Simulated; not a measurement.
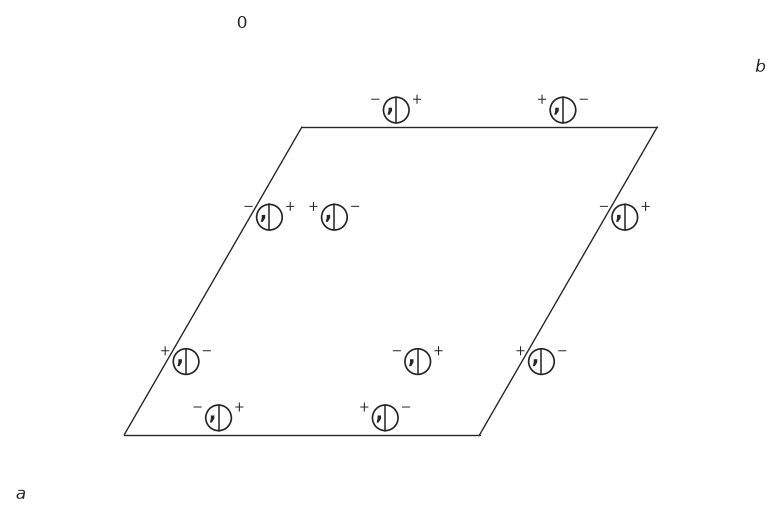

General positions of a space group, projected down c, computed from the operations of a computed or model structure of composition BiSb.

A circle is a general position, a comma marks the mirror image, + and − with a fraction give the height (along the projection axis: ½+ is ½ plus the coordinate, − is its negative), and a split circle stands for two positions above each other.

Q: Give the Hermann–Mauguin symbol and number.

A: P-6m2 (No. 187); primitive hexagonal, point group -6m2, 12 general positions a cell.

Q: Write the general positions (in any order).

A: x, y, z
−x+y, −x, −z
−y, x−y, z
x, y, −z
−x+y, −x, z
−y, x−y, −z
−y, −x, −z
x, x−y, z
−x+y, y, −z
−y, −x, z
x, x−y, −z
−x+y, y, z

The PBE+D3(BJ) cell relaxation behind this took 2.4 min on one thread of Intel Xeon Platinum 8259CL (Skylake/Cascade Lake). Shared host; development build.
